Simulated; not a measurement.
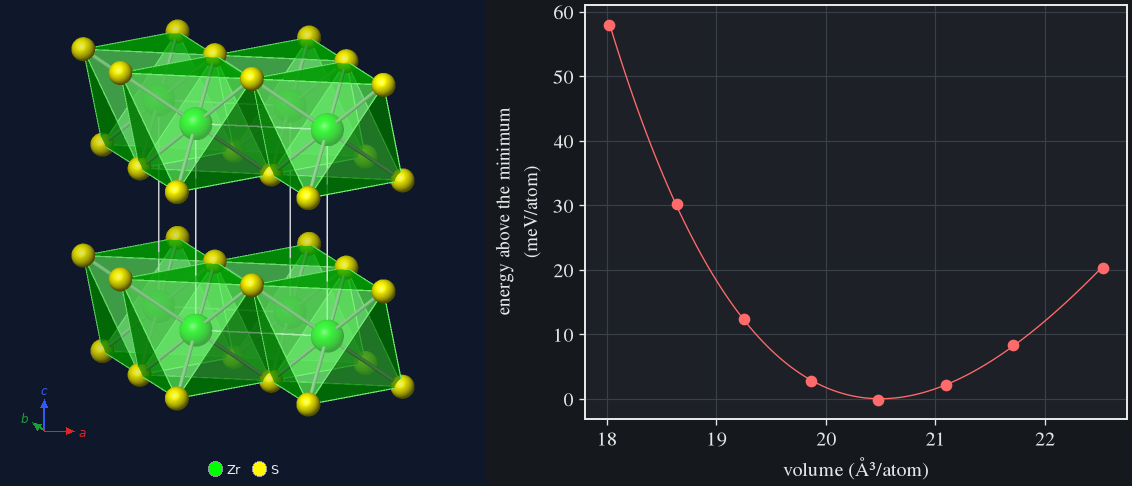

Method: third-order Birch-Murnaghan fit to density functional energies at scaled volumes of the given relaxed cell, shape and atoms relaxed at each volume (as far as symmetry leaves them free); energies count from the fitted minimum; plane waves with PAW datasets, Γ-centred k mesh. Level: PBEsol with D3(BJ), no spin polarisation.

| setting | value |
| --- | --- |
| wave cutoff | 420 eV |
| k mesh | 12×12×6 |
| occupations | Gaussian |
| smearing width | 0.01 eV |

Cell as given: a = 3.578 Å, b = 3.578 Å, c = 5.541 Å, α = 90.00°, β = 90.00°, γ = 120.00°; 3 atoms.

Energy above the minimum against volume for ZrS₂, space group P-3m1 (No. 164). The conventional cell is drawn beside the plot.

A third-order Birch–Murnaghan fit gives V0 = 20.50 Å³/atom, B0 = 43.1 GPa. The energy above the minimum is 58.0 meV/atom at volume 18.022 Å³/atom and 20.3 meV/atom at 22.528 Å³/atom; the lowest computed point is at volume 20.480 Å³/atom (−0.2 meV/atom), and no other minimum shows.

Note: a crossing between the sampled k points may be missed; narrow smearing for a metal.

One of the inputs:
```
crystal:
  lattice:
    - [3.5782014737, 0.0, 0.0]
    - [-1.7891007369, 3.0988133761, 0.0]
    - [0.0, 0.0, 5.5410574271]
  atoms:
    - { symbol: Zr, position: [0.0, 0.0, 0.0] }
    - { symbol: S, position: [0.6666666667, 0.3333333333, 0.7353243474] }
    - { symbol: S, position: [0.3333333333, 0.6666666667, 0.2646756526] }
basis:
  ecutwfc: 420
kpoints:
  mp_grid: { grid: [12, 12, 6] }
hamiltonian:
  xc: pbesol
  dispersion: d3bj
scf:
  occupations: { method: gaussian, width: 0.01 }
output:
  forces: true
  stress: true
  eigenvalues: true
relax:
  adjacent_minimum: "off"
  f_tol: 0.005
  max_steps: 80
  cell: { stress_tol: 0.05 }
```

Command:
```bash
dft run input.yaml --threads 1 --pin off --max-ram 2560MiB --backend cpu --events-out ev --progress --plain --runs-dir out
```

Wall-clock times with 3 atoms in the input, where recorded: PBEsol+D3(BJ) cell relaxation, 8.6 s; PBEsol+D3(BJ) fixed-volume relaxation (7 runs), 16 to 26 s each. They ran on one thread of Intel Xeon Platinum 8488C (Sapphire Rapids). This isn't a like-for-like benchmark. The hosts were shared with other jobs. The program was a development build.
